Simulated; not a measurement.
Geometry relaxation of C (part 1 of 2)

- system: C (slab, 2 atoms in the cell)
- method: DFT PBE+D3(BJ), scalar-relativistic, plane waves, PAW, no spin polarisation

The structure derives from a Materials Project entry. It belongs to a series of runs on one base structure; here: one layer taken out of the bulk. Figures and captions count atoms from 1; the log counts them from 0 in places.

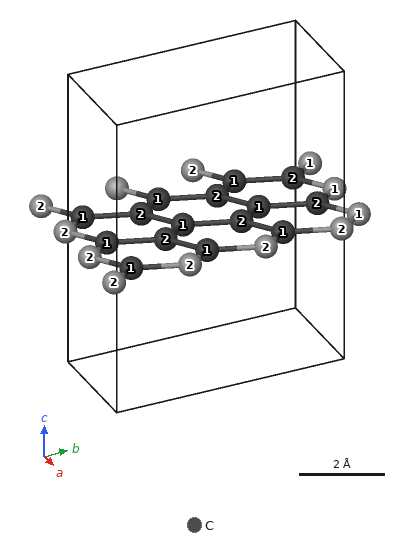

The structure as given in the input (ball-and-stick view of the 2 × 3 repeat of the cell, with the vacuum cut short, seen slightly off an axis; neighbours outside the cell are drawn fainter; atoms are numbered from 1 in the order of the input). Near neighbours in the crystal (not all of them lie inside the picture): C has 3 C at 1.42 Å.

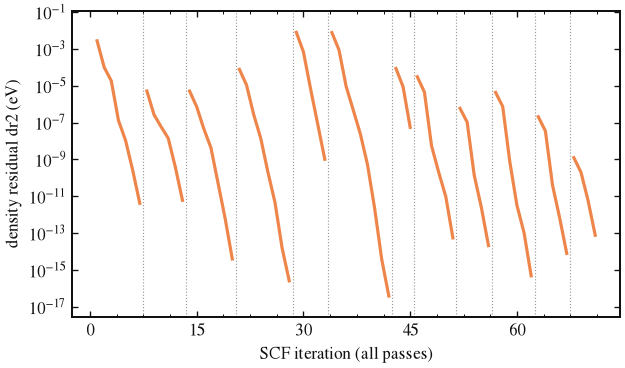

Convergence of the self-consistent field: density residual dr2 against the SCF iteration. The dotted lines part the SCF passes of the relaxation: geometry steps, rejected trials and re-solves on a re-selected basis. The 12 passes take 3 to 9 iterations each, 71 in all.

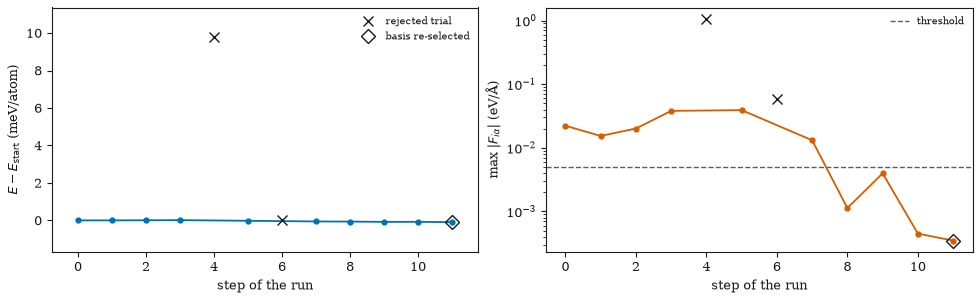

Progress of the relaxation, step by step (the first geometry is step 0 here and step 1 in the log). Over 10 geometry steps the energy falls by 0.1 meV per atom. Largest force component: 0.022 eV/Å at the start, 0.00035 eV/Å at the end. The line search rejected the trial steps at points 4, 6 (counted from 0) and went back. The atoms keep their places relative to the cell (all moves are under 0.005 Å). A last SCF at the same geometry on a re-selected plane-wave basis shifts the energy by next to nothing (0.0 meV per atom).

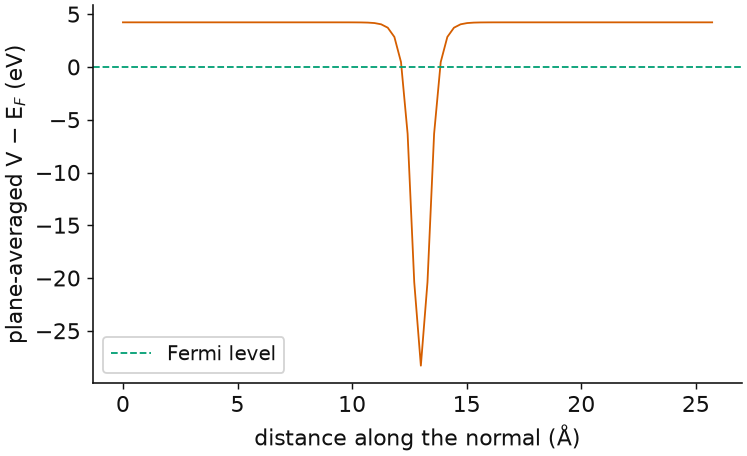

Plane average of the electrostatic potential energy of an electron across the cell, from the Fermi level. The vacuum level lies 4.24 eV above the Fermi level.

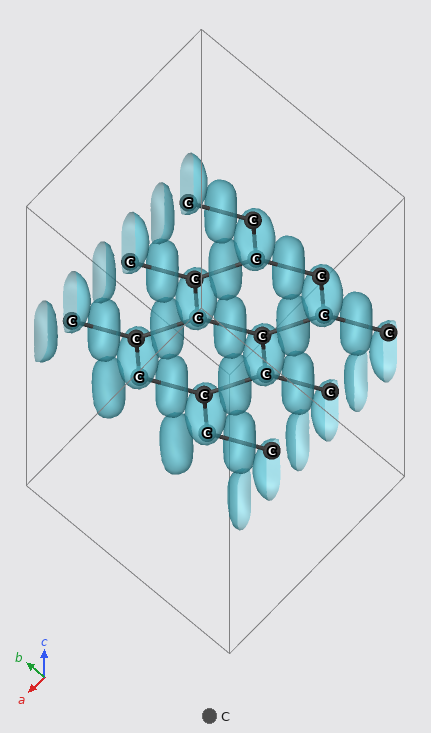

Isosurface of the electron localisation function at 0.8 (cyan), seen at an oblique angle. Core shells and regions of very low density are left out. Sticks mark near contacts. The ELF exceeds this value in three regions between bonded C–C atoms (shared pairs), counted in one cell of 2 atoms. Counts are for one cell; the picture repeats the cell along the surface.  Values along some short contacts: C–C (1.42 Å): the ELF peaks at about 0.95 between the atoms (a shared electron pair). In a PAW calculation such maps are meaningful between the atoms, not at the nuclei.

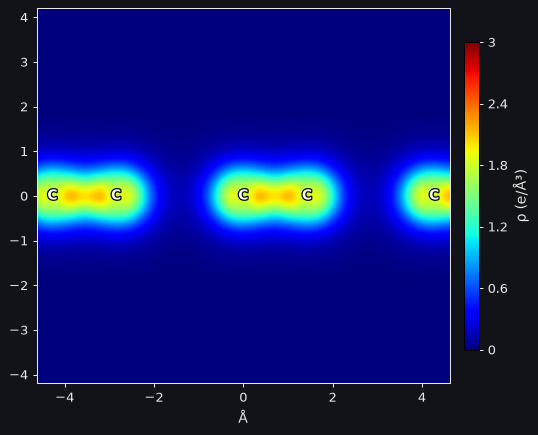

Valence electron density on the (110) plane of the calculation cell, a cut from vacuum to vacuum. Atoms in the plane: C. C–C (1.43 Å): ρ is about 2 e/Å³ halfway. The density dies away to nearly zero in the vacuum.

These pictures come from the run below.

The input
```yaml
crystal:
  lattice:
    - [2.4654952786, 0.0, 0.0]
    - [-1.2327476393, 2.1341560297, 0.0]
    - [0.0, 0.0, 26.0]
  atoms:
    - { symbol: C, position: [0.0833104418, 0.1666208835, 0.5] }
    - { symbol: C, position: [0.4166895582, 0.8333791165, 0.5] }
  periodic: [true, true, false]
basis:
  ecutwfc: 420
kpoints:
  mp_grid: { grid: [12, 12, 1] }
hamiltonian:
  xc: pbe
  dispersion: d3bj
scf:
  occupations: { method: gaussian, width: 0.02 }
output:
  forces: true
  stress: true
  eigenvalues: true
  write_density: true
  write_potential: true
  elf: true
  volumetric_format: npy
relax:
  adjacent_minimum: "off"
  f_tol: 0.005
  max_steps: 80
  cell: { stress_2d_tol: 0.02 }
```

Run as:
```bash
dft run input.yaml --threads 1 --pin off --max-ram 3072MiB --backend cpu --events-out ev --progress --plain --runs-dir out
```

The program's output
```
Engine: dft, x86_64-unknown-linux-gnu
Pseudopotentials: kind: paw
Pseudopotential: C, paw, valence charge 4, recommended cutoff 420 eV (normal), C.paw
Functional definition: PBE
  parameter kappa = 0.804
  parameter beta = 0.06672455060314922
  exchange = pbe_x(kappa = kappa, mu = beta*pi^2/3)
  correlation = pbe_c(beta = beta)
Crystal: 2 atoms, lattice volume = 136.806 Å³
Basis set: ecut = 420 eV, 2577 PW (Γ), exchange–correlation on 36×36×360 points (8 copies of the dense FFT grid, shifted against one another)
Bands: 8, of which v1, the nominal top of the filled ones, is band 4 counted from 1 (3 counted from 0)
Symmetry: 8 space group operations
Space group: Cmmm (ITA 65), of the structure as read, at distance tolerance 5.2e-5 Å
k-points: 43 of 144
Non-local potential: C, projectors of the file, l = 0: 2, l = 1: 2, l = 2: 1
PAW form: soft (Blöchl's): semilocal exchange-correlation on the pseudo side does not see the compensation charge
PAW one-centre angular grid: C, 110 points (default); XC on 64 Gauss nodes
Initial density: superposition of atomic densities (neutral atoms: chi_scale 0, normalization atom), corrected by the library's trained network
Initial wavefunctions: pseudopotential atomic-orbital guess
Functional: x = pbe(κ = 0.804, μ = 0.2195149727645171), c = pbe(β = 0.06672455060314922)
SCF iter   1: F=—  HF=-502.055461 eV  |F-HF|=—  |Δ(HF+E_count)|=         —  Δρ=1.50e-3  dr2=2.72e-3  ethr=1.77e-3  ⟨swp⟩=9.9  Hψ=3552  notcnv=0
preconditioner: auto → LDOS  [metal: Δε(μ)=0.003 eV  Ē_g=16.237 eV  σ=0.020 eV  W_gap=0.07  n_scr=14 (ndim 8)  ℏωp=9.0 eV  f_vac=0.827  D(μ)=1.56/eV (n_scr^D=10)  β→1.0]
SCF iter   2: F=—  HF=-502.055264 eV  |F-HF|=—  |Δ(HF+E_count)|=   1.97e-4  Δρ=3.18e-4  dr2=9.95e-5  ethr=3.40e-5  ⟨swp⟩=5.4  Hψ=1460  notcnv=0
SCF iter   3: F=—  HF=-502.055464 eV  |F-HF|=—  |Δ(HF+E_count)|=   2.00e-4  Δρ=8.15e-5  dr2=1.81e-5  ethr=1.24e-6  ⟨swp⟩=3.7  Hψ=773  notcnv=0
SCF iter   4: F=—  HF=-502.055475 eV  |F-HF|=—  |Δ(HF+E_count)|=   1.11e-5  Δρ=1.29e-5  dr2=1.33e-7  ethr=2.27e-7  ⟨swp⟩=3.0  Hψ=716  notcnv=0
iter 5 did not close the SCF: its close was put off for the readings that it lacked (scf_convergence_deferred on its scf_iter line)
SCF iter   5: F=-502.055475 eV  HF=-502.055475 eV  |F-HF|=3.65e-8  |Δ(HF+E_count)|=   3.66e-7  Δρ=2.93e-6  dr2=1.08e-8  ethr=1.66e-9  ⟨swp⟩=3.3  Hψ=845  notcnv=0
iter 6 did not close the SCF: its close was put off until two iterations running show no level that it waits for move by more than its bar (scf_convergence_deferred on its scf_iter line)
SCF iter   6: F=-502.055475 eV  HF=-502.055475 eV  |F-HF|=3.30e-9  |Δ(HF+E_count)|=   3.61e-8  Δρ=5.14e-7  dr2=2.65e-10  ethr=1.35e-10  ⟨swp⟩=11.5  Hψ=3118  notcnv=0
SCF iter   7: F=-502.055475 eV  HF=-502.055475 eV  |F-HF|=3.14e-10  |Δ(HF+E_count)|=   3.06e-9  Δρ=1.00e-7  dr2=4.14e-12  ethr=3.31e-12  ⟨swp⟩=7.0  Hψ=2221  notcnv=0
SCF 1 converged in 7 iterations: F = -502.055475 eV  dr2 = 4.14e-12
  greatest PAW one-centre occupation: 0.672 electrons in one spin orbital (limit 2), on the C atom at site 1 (counted from 0), in its partial waves of l = 0
relax step   1: F+E_penalty+E_count = -502.05547513 eV  Δ(F+E_penalty+E_count) = +0.000e0 eV  max|allowed force component| = 2.222e-2 eV/Å  Δτ_max = 0.0000 Å  P = +0.164 N/m  Ω = 136.806 Å³  fix = [c, alpha, beta]  reactions: c +0.000 N/m  (7 SCF iters, dr2 threshold 1.00e-7 eV, accepted)
Crystal: 2 atoms, lattice volume = 136.872 Å³
Initial density: handed on by an earlier stage of this run
Initial wavefunctions: those handed on with the density
iter 1 solved again at ethr=6.44e-8 eV; its pass at ethr=3.10e-3 eV (dr2=5.15e-6 eV) is discarded
SCF iter   1: F=—  HF=-502.055452 eV  |F-HF|=—  |Δ(HF+E_count)|=         —  Δρ=5.84e-5  dr2=5.14e-6  ethr=6.44e-8  ⟨swp⟩=2.8  Hψ=2673  notcnv=0
preconditioner: auto → LDOS  [metal: Δε(μ)=0.004 eV  Ē_g=16.180 eV  σ=0.020 eV  W_gap=0.12  n_scr=14 (ndim 8)  ℏωp=9.0 eV  f_vac=0.834  D(μ)=1.55/eV (n_scr^D=10)  β→1.0]
SCF iter   2: F=—  HF=-502.055468 eV  |F-HF|=—  |Δ(HF+E_count)|=   1.55e-5  Δρ=1.92e-5  dr2=2.67e-7  ethr=6.42e-8  ⟨swp⟩=2.2  Hψ=676  notcnv=0
iter 3 did not close the SCF: its close was put off until two iterations running show no level that it waits for move by more than its bar (scf_convergence_deferred on its scf_iter line)
SCF iter   3: F=-502.055470 eV  HF=-502.055470 eV  |F-HF|=2.51e-7  |Δ(HF+E_count)|=   1.84e-6  Δρ=5.09e-6  dr2=5.88e-8  ethr=1.01e-9  ⟨swp⟩=16.1  Hψ=3345  notcnv=0
iter 4 did not close the SCF: its close was put off until two iterations running show no level that it waits for move by more than its bar (scf_convergence_deferred on its scf_iter line)
SCF iter   4: F=-502.055470 eV  HF=-502.055470 eV  |F-HF|=8.37e-8  |Δ(HF+E_count)|=   1.76e-7  Δρ=2.74e-6  dr2=1.40e-8  ethr=7.35e-10  ⟨swp⟩=10.2  Hψ=2850  notcnv=0
iter 5 did not close the SCF: its close was put off until two iterations running show no level that it waits for move by more than its bar (scf_convergence_deferred on its scf_iter line)
SCF iter   5: F=-502.055470 eV  HF=-502.055470 eV  |F-HF|=1.40e-8  |Δ(HF+E_count)|=   7.27e-8  Δρ=4.52e-7  dr2=3.78e-10  ethr=1.75e-10  ⟨swp⟩=9.6  Hψ=2742  notcnv=0
SCF iter   6: F=-502.055470 eV  HF=-502.055470 eV  |F-HF|=1.20e-10  |Δ(HF+E_count)|=   1.40e-8  Δρ=5.46e-8  dr2=5.98e-12  ethr=4.73e-12  ⟨swp⟩=8.0  Hψ=2490  notcnv=0
SCF 2 converged in 6 iterations: F = -502.055470 eV  dr2 = 5.98e-12
relax step   2: F+E_penalty+E_count = -502.05547004 eV  Δ(F+E_penalty+E_count) = +5.084e-6 eV  max|allowed force component| = 1.538e-2 eV/Å  Δτ_max = 0.0001 Å  P = +0.059 N/m  Ω = 136.872 Å³  energy of the carried Pulay correction = -2.739e-5 eV  fix = [c, alpha, beta]  reactions: c +0.000 N/m  (6 SCF iters, dr2 threshold 8.12e-8 eV, accepted)
Crystal: 2 atoms, lattice volume = 136.914 Å³
iter 1 solved again at ethr=6.23e-8 eV; its pass at ethr=3.10e-3 eV (dr2=4.98e-6 eV) is discarded
SCF iter   1: F=—  HF=-502.055443 eV  |F-HF|=—  |Δ(HF+E_count)|=         —  Δρ=6.30e-5  dr2=5.10e-6  ethr=6.23e-8  ⟨swp⟩=2.3  Hψ=2612  notcnv=0
preconditioner: auto → LDOS  [metal: Δε(μ)=0.009 eV  Ē_g=16.179 eV  σ=0.020 eV  W_gap=0.25  n_scr=14 (ndim 8)  ℏωp=9.0 eV  f_vac=0.834  D(μ)=1.49/eV (n_scr^D=10)  β→1.0]
SCF iter   2: F=—  HF=-502.055459 eV  |F-HF|=—  |Δ(HF+E_count)|=   1.65e-5  Δρ=2.67e-5  dr2=7.14e-7  ethr=6.23e-8  ⟨swp⟩=2.1  Hψ=669  notcnv=0
SCF iter   3: F=—  HF=-502.055460 eV  |F-HF|=—  |Δ(HF+E_count)|=   9.46e-7  Δρ=5.26e-6  dr2=4.58e-8  ethr=8.92e-9  ⟨swp⟩=3.0  Hψ=730  notcnv=0
iter 4 did not close the SCF: its close was put off until two iterations running show no level that it waits for move by more than its bar (scf_convergence_deferred on its scf_iter line)
SCF iter   4: F=-502.055461 eV  HF=-502.055460 eV  |F-HF|=3.61e-8  |Δ(HF+E_count)|=   2.69e-7  Δρ=1.30e-6  dr2=4.28e-9  ethr=1.85e-10  ⟨swp⟩=15.0  Hψ=3080  notcnv=0
iter 5 did not close the SCF: its close was put off until two iterations running show no level that it waits for move by more than its bar (scf_convergence_deferred on its scf_iter line)
SCF iter   5: F=-502.055461 eV  HF=-502.055461 eV  |F-HF|=1.94e-9  |Δ(HF+E_count)|=   3.51e-8  Δρ=1.87e-7  dr2=5.13e-11  ethr=5.35e-11  ⟨swp⟩=8.7  Hψ=2645  notcnv=0
iter 6 did not close the SCF: its close was put off until two iterations running show no level that it waits for move by more than its bar (scf_convergence_deferred on its scf_iter line)
SCF iter   6: F=-502.055461 eV  HF=-502.055461 eV  |F-HF|=3.30e-12  |Δ(HF+E_count)|=   1.95e-9  Δρ=2.35e-8  dr2=6.12e-13  ethr=1.00e-12  ⟨swp⟩=6.8  Hψ=2087  notcnv=0
SCF iter   7: F=-502.055461 eV  HF=-502.055461 eV  |F-HF|=1.08e-12  |Δ(HF+E_count)|=  5.06e-12  Δρ=2.04e-9  dr2=3.93e-15  ethr=1.00e-12  ⟨swp⟩=5.3  Hψ=1623  notcnv=0
SCF 3 converged in 7 iterations: F = -502.055461 eV  dr2 = 3.93e-15
relax step   3: F+E_penalty+E_count = -502.05546052 eV  Δ(F+E_penalty+E_count) = +9.522e-6 eV  max|allowed force component| = 2.012e-2 eV/Å  Δτ_max = 0.0001 Å  P = -0.009 N/m  Ω = 136.914 Å³  energy of the carried Pulay correction = -4.500e-5 eV  fix = [c, alpha, beta]  reactions: c +0.000 N/m  (7 SCF iters, accepted)
Crystal: 2 atoms, lattice volume = 137.032 Å³
iter 1 solved again at ethr=9.23e-7 eV; its pass at ethr=3.10e-3 eV (dr2=7.38e-5 eV) is discarded
SCF iter   1: F=—  HF=-502.055458 eV  |F-HF|=—  |Δ(HF+E_count)|=         —  Δρ=2.54e-4  dr2=7.72e-5  ethr=9.23e-7  ⟨swp⟩=2.3  Hψ=2620  notcnv=0
preconditioner: auto → LDOS  [insulator: Δε(μ)=0.033 eV  Ē_g=16.169 eV  σ=0.020 eV  W_gap=0.76  n_scr=14 (ndim 8)  ℏωp=9.0 eV  f_vac=0.834  D(μ)=0.79/eV (n_scr^D=8)  ε∞_Penn≈1.3  β→1.0]
SCF iter   2: F=—  HF=-502.055443 eV  |F-HF|=—  |Δ(HF+E_count)|=   1.57e-5  Δρ=1.04e-4  dr2=1.09e-5  ethr=9.23e-7  ⟨swp⟩=2.2  Hψ=696  notcnv=0
SCF iter   3: F=—  HF=-502.055444 eV  |F-HF|=—  |Δ(HF+E_count)|=   1.69e-6  Δρ=1.45e-5  dr2=2.77e-7  ethr=1.37e-7  ⟨swp⟩=2.9  Hψ=765  notcnv=0
iter 4 did not close the SCF: its close was put off until two iterations running show no level that it waits for move by more than its bar (scf_convergence_deferred on its scf_iter line)
SCF iter   4: F=-502.055446 eV  HF=-502.055446 eV  |F-HF|=9.94e-8  |Δ(HF+E_count)|=   1.25e-6  Δρ=2.77e-6  dr2=1.39e-8  ethr=3.16e-10  ⟨swp⟩=16.4  Hψ=3391  notcnv=0
iter 5 did not close the SCF: its close was put off until two iterations running show no level that it waits for move by more than its bar (scf_convergence_deferred on its scf_iter line)
SCF iter   5: F=-502.055446 eV  HF=-502.055446 eV  |F-HF|=1.74e-8  |Δ(HF+E_count)|=   8.50e-8  Δρ=4.29e-7  dr2=2.09e-10  ethr=1.74e-10  ⟨swp⟩=9.4  Hψ=2774  notcnv=0
iter 6 did not close the SCF: its close was put off until two iterations running show no level that it waits for move by more than its bar (scf_convergence_deferred on its scf_iter line)
SCF iter   6: F=-502.055446 eV  HF=-502.055446 eV  |F-HF|=7.90e-11  |Δ(HF+E_count)|=   1.73e-8  Δρ=6.33e-8  dr2=4.62e-12  ethr=2.61e-12  ⟨swp⟩=7.8  Hψ=2415  notcnv=0
iter 7 did not close the SCF: its close was put off until two iterations running show no level that it waits for move by more than its bar (scf_convergence_deferred on its scf_iter line)
SCF iter   7: F=-502.055446 eV  HF=-502.055446 eV  |F-HF|=5.00e-12  |Δ(HF+E_count)|=  8.21e-11  Δρ=4.65e-9  dr2=1.55e-14  ethr=1.00e-12  ⟨swp⟩=6.2  Hψ=1779  notcnv=0
SCF iter   8: F=-502.055446 eV  HF=-502.055446 eV  |F-HF|=4.77e-12  |Δ(HF+E_count)|=  4.55e-13  Δρ=5.46e-10  dr2=2.55e-16  ethr=1.00e-12  ⟨swp⟩=4.3  Hψ=1388  notcnv=0
SCF 4 converged in 8 iterations: F = -502.055446 eV  dr2 = 2.55e-16
relax step   4: F+E_penalty+E_count = -502.05544575 eV  Δ(F+E_penalty+E_count) = +1.477e-5 eV  max|allowed force component| = 3.809e-2 eV/Å  Δτ_max = 0.0006 Å  P = -0.194 N/m  Ω = 137.032 Å³  energy of the carried Pulay correction = -9.354e-5 eV  fix = [c, alpha, beta]  reactions: c +0.000 N/m  (8 SCF iters, accepted)
Crystal: 2 atoms, lattice volume = 138.826 Å³
Basis set: ecut = 420 eV, 2645 PW (Γ), exchange–correlation on 36×36×360 points (8 copies of the dense FFT grid, shifted against one another)
iter 1 solved again at ethr=9.92e-5 eV; its pass at ethr=3.10e-3 eV (dr2=7.94e-3 eV) is discarded
SCF iter   1: F=—  HF=-502.039349 eV  |F-HF|=—  |Δ(HF+E_count)|=         —  Δρ=2.71e-3  dr2=7.87e-3  ethr=9.92e-5  ⟨swp⟩=2.3  Hψ=3126  notcnv=0
preconditioner: auto → none  [insulator: Δε(μ)=0.451 eV  Ē_g=15.972 eV  σ=0.020 eV  W_gap=1.00  n_scr=14 (ndim 8)  ℏωp=8.9 eV  f_vac=0.834  D(μ)=0.00/eV (n_scr^D=0)  ε∞_Penn≈1.3]
SCF iter   2: F=—  HF=-502.036110 eV  |F-HF|=—  |Δ(HF+E_count)|=   3.24e-3  Δρ=9.13e-4  dr2=6.76e-4  ethr=9.84e-5  ⟨swp⟩=2.8  Hψ=625  notcnv=0
SCF iter   3: F=—  HF=-502.035886 eV  |F-HF|=—  |Δ(HF+E_count)|=   2.24e-4  Δρ=1.31e-4  dr2=6.75e-6  ethr=8.45e-6  ⟨swp⟩=2.8  Hψ=652  notcnv=0
SCF iter   4: F=—  HF=-502.035909 eV  |F-HF|=—  |Δ(HF+E_count)|=   2.23e-5  Δρ=1.43e-5  dr2=8.42e-8  ethr=2.50e-9  ⟨swp⟩=17.6  Hψ=3657  notcnv=0
SCF iter   5: F=-502.035909 eV  HF=-502.035909 eV  |F-HF|=9.23e-10  |Δ(HF+E_count)|=   6.56e-8  Δρ=1.62e-6  dr2=1.01e-9  ethr=1.05e-9  ⟨swp⟩=7.9  Hψ=2181  notcnv=0
SCF 5 converged in 5 iterations: F = -502.035909 eV  dr2 = 1.01e-9
  greatest PAW one-centre occupation: 0.668 electrons in one spin orbital (limit 2), on the C atom at site 1 (counted from 0), in its partial waves of l = 0
relax step   5: F+E_penalty+E_count = -502.03590876 eV  Δ(F+E_penalty+E_count) = +1.954e-2 eV  max|allowed force component| = 1.074e0 eV/Å  Δτ_max = 0.0095 Å  P = -2.736 N/m  Ω = 138.826 Å³  energy of the carried Pulay correction = -8.291e-4 eV  fix = [c, alpha, beta]  (5 SCF iters, dr2 threshold 2.00e-7 eV, rejected (line search))
Crystal: 2 atoms, lattice volume = 137.033 Å³
Basis set: ecut = 420 eV, 2581 PW (Γ), exchange–correlation on 36×36×360 points (8 copies of the dense FFT grid, shifted against one another)
iter 1 solved again at ethr=9.51e-5 eV; its pass at ethr=3.10e-3 eV (dr2=7.61e-3 eV) is discarded
```

Timing: the PBE+D3(BJ) cell relaxation behind this (2 atoms in its input) took 30 s of wall time on one thread (processor not recorded). The program was a development build.
